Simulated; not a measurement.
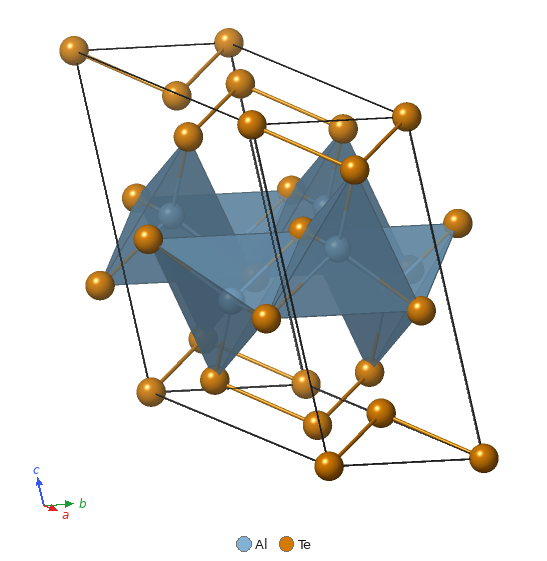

Drawn in the polyhedral manner and seen slightly off an axis. One conventional unit cell is framed, with atoms on its boundary repeated. Some atoms of the next cells are drawn as well.

Al₂Te₅, space group C2/m (No. 12), a = 13.687 Å, b = 4.173 Å, c = 9.923 Å, α = 90.00°, β = 126.73°, γ = 90.00°. The structure comes from a structure listed in the Materials Project. Earlier steps of the study, as a rule a relaxation of our own, may have changed the cell and positions, so they can lie some per cent off the listed ones. It was run through an electronic-structure code as a DFT input.

This one geometry was computed with an electronic-structure code (DFT, plane waves, PAW) at five levels of theory: PBE with spin-orbit coupling, PBE, r2SCAN, PBE0 and HSE06.

Question: Which level gives the highest pressure at this volume, and what does that say about its equilibrium volume?

Answer: Highest: PBE with spin-orbit coupling (1.6 GPa) and PBE (1.4 GPa), which points to the largest equilibrium volume. Lowest, with the smallest volume: PBE0 (0.0 GPa) and HSE06 (0.1 GPa). Levels within 0.5 GPa of each other can't be told apart.

Question: How does the band gap change with the level of theory?

Answer: PBE with spin-orbit coupling: a gap of 0.87 eV, indirect; PBE: a gap of 0.90 eV, indirect; r2SCAN: a gap of 1.18 eV, indirect; HSE06: a gap of 1.55 eV, indirect; PBE0: a gap of 2.21 eV, indirect.

Question: Collect the results in a table.

Answer:
| level | cutoff (eV) | k-mesh of the run's cell | gap (eV) | pressure (GPa) |
| --- | --- | --- | --- | --- |
| PBE with spin-orbit coupling | 420 | 6×6×4 | 0.87 | 1.6 |
| PBE | 420 | 6×6×4 | 0.90 | 1.4 |
| r2SCAN | 500 | 6×6×4 | 1.18 | 0.7 |
| PBE0 | 420 | 4×4×2 | 2.21 | 0.0 |
| HSE06 | 420 | 4×4×2 | 1.55 | 0.1 |

Gaps are taken on the k-mesh, the band path or extra points of each run.

Cost: 5 timed runs behind this (inputs of 7 atoms) needed 17 s to 3.5 min of wall time each (median 1.7 min), on 4 threads of Arm Neoverse V1. Of these: PBE band structure, 17 s; r2SCAN single point, 25 s; HSE06 single point, 3.5 min; PBE0 single point, 3.5 min. Launch command: `dft run input.yaml --threads 4 --pin off --max-ram 5529MiB --backend cpu --events-out ev --progress --plain --runs-dir out`. The times give a sense of scale, and aren't a controlled comparison. The hosts were shared with other jobs. The program was a development build.
